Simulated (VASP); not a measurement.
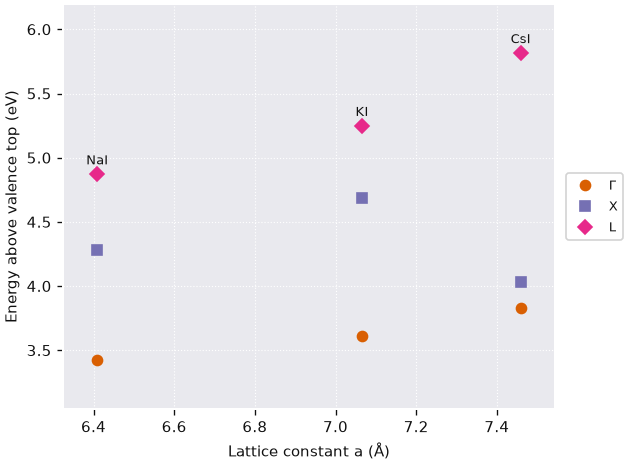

Lowest conduction level at each named k point, counted from the valence-band top at Γ, for three rocksalt crystals against the lattice constant, each in its database cell. All by VASP with LDA, without spin-orbit coupling, no moments; potentials: VASP PAW LDA potentials, release 64 (Na_pv, I) (NaI); VASP PAW LDA potentials, release 64 (I, K_sv) (KI); VASP PAW LDA potentials, release 64 (Cs_sv, I) (CsI).

How does the value at Γ change from Na to Cs?

NaI 3.42, KI 3.61 and CsI 3.83 eV: it rises at each step to the heavier element.

With the valence top at Γ, which of these have their lowest conduction level there too?

NaI, KI and CsI (direct among these points).

| compound | a (Å) | k mesh | Γ (eV) | X (eV) | L (eV) |
| --- | --- | --- | --- | --- | --- |
| NaI | 6.409 | 8×8×8 | 3.42 | 4.29 | 4.87 |
| KI | 7.066 | 8×8×8 | 3.61 | 4.69 | 5.25 |
| CsI | 7.459 | 6×6×6 | 3.83 | 4.03 | 5.82 |

LDA, GGA and most meta-GGA functionals understate gaps. Spin-orbit coupling is left out, which matters for Cs and I. NaI: the cell was derived from a database entry in an earlier step, so it needn't be the measured one. The usual form of CsI is CsCl-type. The cell was derived from a database entry in an earlier step, so it needn't be the measured one. The cells aren't all at rest for this functional, so they lie at different pressures.

Wall time of the runs with 2 atoms in the input: LDA single point, 9.8 s; LDA band structure (2 runs), 84 to 92 s each. They ran on one MPI rank of AMD EPYC 9R45 (Zen 5) or Intel Xeon 6975P-C (Granite Rapids). Launch command: `mpirun -np 1 vasp_std > vasp.out`. Each time covers all that its run computed. The hosts were shared, so the times are rough.
